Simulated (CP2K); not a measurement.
**SiC: 6 runs along one coordinate**

System: SiC (F-43m, 2 atoms in the cell).
Method: Kohn-Sham DFT of a periodic cell, LDA, GTH-PADE with UZH-TZVP basis, no spin polarisation (CP2K 2026.2).

The 6 runs differ only in the geometry, by an even scaling of the cell at fixed fractional positions. The structure derives from an entry of the Crystallography Open Database.

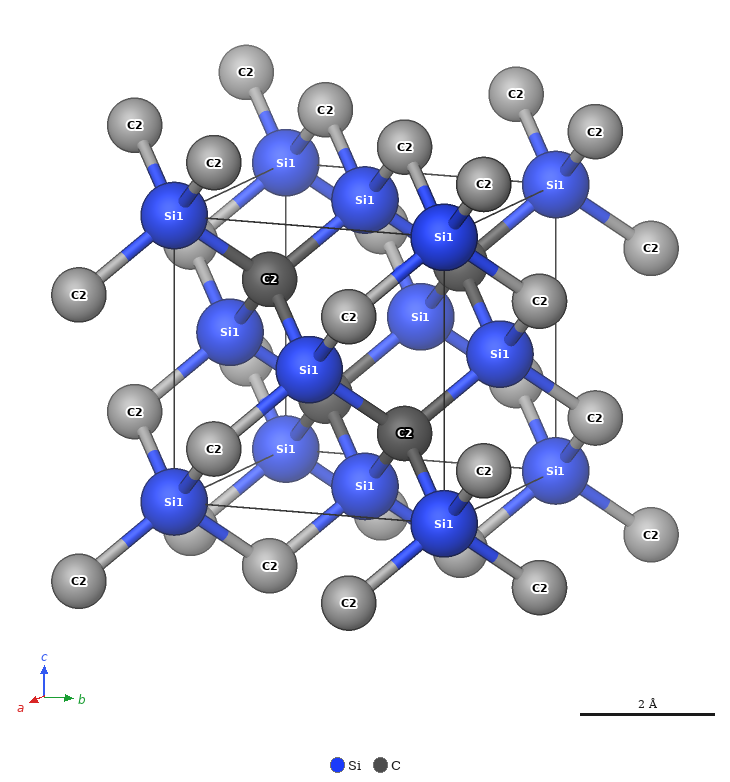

Figure 1. The structure of run 4 (ball-and-stick view of the cell 4 times as large as that of the calculation, set on its symmetry axes, seen slightly off an axis; neighbours outside the cell are drawn fainter; atoms are numbered from 1 in the order of the input).

## Input of run 4
```
&GLOBAL
  PROJECT sic_eos
  RUN_TYPE ENERGY_FORCE
  PRINT_LEVEL LOW
&END GLOBAL
&FORCE_EVAL
  METHOD QS
  STRESS_TENSOR ANALYTICAL
  &DFT
    BASIS_SET_FILE_NAME BASIS_MOLOPT_UZH
    POTENTIAL_FILE_NAME GTH_POTENTIALS
    WFN_RESTART_FILE_NAME previous-RESTART.kp
    &MGRID
      CUTOFF 450
      REL_CUTOFF 60
      NGRIDS 5
    &END MGRID
    &QS
      METHOD GPW
      EPS_DEFAULT 1.0E-9
    &END QS
    &KPOINTS
      SCHEME MONKHORST-PACK 10 10 10
      GAMMA_CENTERED T
      SYMMETRY T
      SYMMETRY_BACKEND SPGLIB
    &END KPOINTS
    &SCF
      SCF_GUESS RESTART
      EPS_SCF 1.0E-6
      MAX_SCF 100
      ADDED_MOS 10
      CHOLESKY OFF
      EPS_EIGVAL 1.0E-7
      &DIAGONALIZATION ON
        ALGORITHM STANDARD
      &END DIAGONALIZATION
      &MIXING ON
        METHOD BROYDEN_MIXING
        ALPHA 0.4
        BETA 1.5
        NBUFFER 8
      &END MIXING
      &SMEAR ON
        METHOD FERMI_DIRAC
        ELECTRONIC_TEMPERATURE 580.23
      &END SMEAR
    &END SCF
    &XC
      &XC_FUNCTIONAL
        &LDA_X
        &END LDA_X
        &LDA_C_PW
        &END LDA_C_PW
      &END XC_FUNCTIONAL
    &END XC
    &PRINT
      &KPOINTS ON
      &END KPOINTS
      &MULLIKEN ON
      &END MULLIKEN
      &MO ON
        ENERGIES T
        OCCUPATION_NUMBERS T
        &EACH
          QS_SCF 0
        &END EACH
        ADD_LAST NUMERIC
      &END MO
    &END PRINT
  &END DFT
  &SUBSYS
    &CELL
      ABC 3.1019797045 3.1019797045 3.1019797044
      ALPHA_BETA_GAMMA 60.0000000003 60.0000000005 60.0000000006
      PERIODIC XYZ
    &END CELL
    &COORD
      Si  0.0000000000 0.0000000000 0.0000000000
      C   4.6529695567 2.6863932261 1.8995668671
    &END COORD
    &KIND Si
      BASIS_SET TZVP-MOLOPT-PBE-GTH-q4
      POTENTIAL GTH-PADE-q4
    &END KIND
    &KIND C
      BASIS_SET TZVP-MOLOPT-PBE-GTH-q4
      POTENTIAL GTH-PADE-q4
    &END KIND
    &PRINT
      &ATOMIC_COORDINATES ON
      &END ATOMIC_COORDINATES
      &CELL ON
      &END CELL
    &END PRINT
  &END SUBSYS
  &PRINT
    &FORCES ON
    &END FORCES
    &STRESS_TENSOR ON
    &END STRESS_TENSOR
  &END PRINT
&END FORCE_EVAL
```

Command:
```bash
OMP_NUM_THREADS=2 cp2k.psmp -i sic_eos.inp -o sic_eos.out
```

Lattice vectors (Å) and fractional positions of run 4:
```
   3.101980    0.000000    0.000000
   1.550990    2.686393    0.000000
   1.550990    0.895464    2.532756
Si  0.000000  0.000000  0.000000
C   0.750000  0.750000  0.750000
```

Run 5 has the same physical settings and fractional positions; its lattice vectors (Å) are:
```
   3.122123    0.000000    0.000000
   1.561061    2.703838    0.000000
   1.561061    0.901279    2.549203
```

## Results, with one run withheld

| run | volume per atom (Å³) | free energy per atom, from the lowest run given (meV) | pressure (GPa) | gap on the mesh (eV) |
| --- | --- | --- | --- | --- |
| 1 | 9.725 | 9.83 | 9.00 | 1.46 |
| 2 | 9.932 | 1.67 | 3.72 | 1.48 |
| 3 | 10.139 | 0.00 | −1.05 | 1.50 |
| 4 | 10.553 | 13.73 | −9.31 | 1.54 |
| 5 | 10.760 | ? | ? | ? |
| 6 | 10.967 | 46.82 | −16.08 | 1.57 |

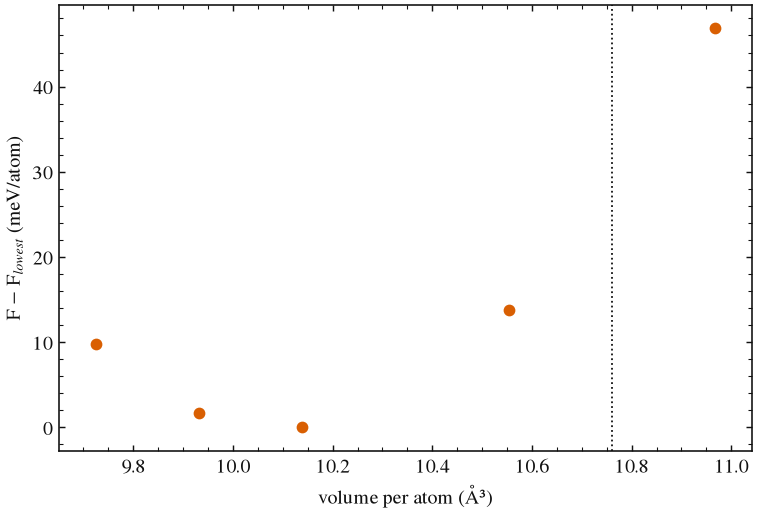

Figure 2. Free energy per atom of the runs given; the dotted line marks run 5.

Estimate the energy of run 5 from the others.

A cubic polynomial in V^(−2/3) (the Birch–Murnaghan form), fitted to the 5 runs given, misses them by under 0.01 meV per atom. With x = V^(−2/3) − 0.21196 Å⁻², it reads F = 1.506 − 1528.1 x + 3.5116e+05 x² − 1.5478e+05 x³ (meV per atom). At run 5 it gives 28.09 meV per atom, and the run itself gives 28.09. The slope of the fit gives a pressure −dF/dV of −12.86 GPa there, and the run prints −12.86 GPa. The fit has its minimum at 10.092 Å³ per atom, where V d²F/dV² gives 227 GPa: the bulk modulus at this level, since symmetry fixes the shape and the positions. The gap on the mesh goes, without turning, from 1.46 eV in run 1 to 1.57 eV in run 6; run 5 has 1.55 eV. These are gaps of this functional on this mesh, which can miss the band edges; they aren't the measured gap.

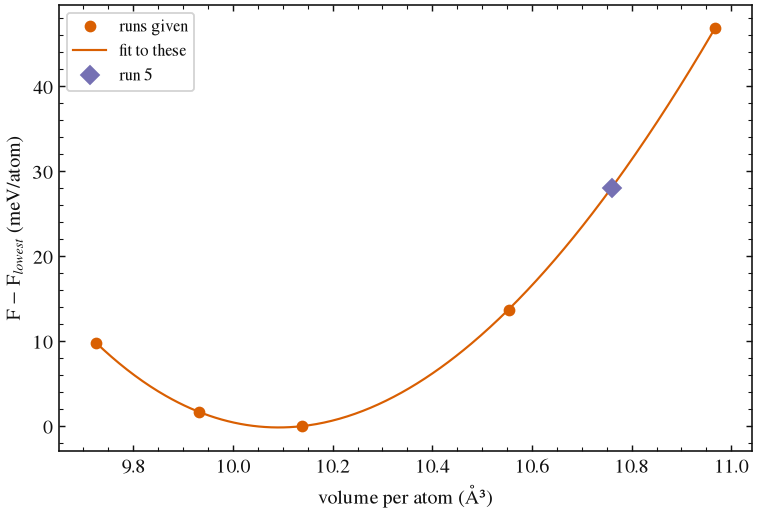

Figure 3. The fit and the withheld run.

## Some lines of the output (run 5)
```
[...]
  Total energy (extrapolated to T->0):                         -9.69477142270217
 MO| E(Fermi):            0.298093 a.u.          8.111512 eV
 MO| Band gap:            0.251600 a.u.          6.846381 eV
 MO| Band gap:            0.235310 a.u.          6.403112 eV
 MO| Band gap:            0.206019 a.u.          5.606056 eV
 MO| Band gap:            0.181432 a.u.          4.937004 eV
 MO| Band gap:            0.189362 a.u.          5.152790 eV
 MO| Band gap:            0.204424 a.u.          5.562649 eV
 MO| Band gap:            0.218016 a.u.          5.932519 eV
 MO| Band gap:            0.235880 a.u.          6.418620 eV
 MO| Band gap:            0.244701 a.u.          6.658645 eV
 MO| Band gap:            0.250806 a.u.          6.824767 eV
 MO| Band gap:            0.232134 a.u.          6.316688 eV
 MO| Band gap:            0.233231 a.u.          6.346533 eV
```

Timing: 6 timed runs behind this (LDA single point; inputs of 2 atoms) needed 19 to 22 s of wall time each (median 20 s), on 2 threads of AMD EPYC 9R45 (Zen 5). The hosts were shared with other jobs.
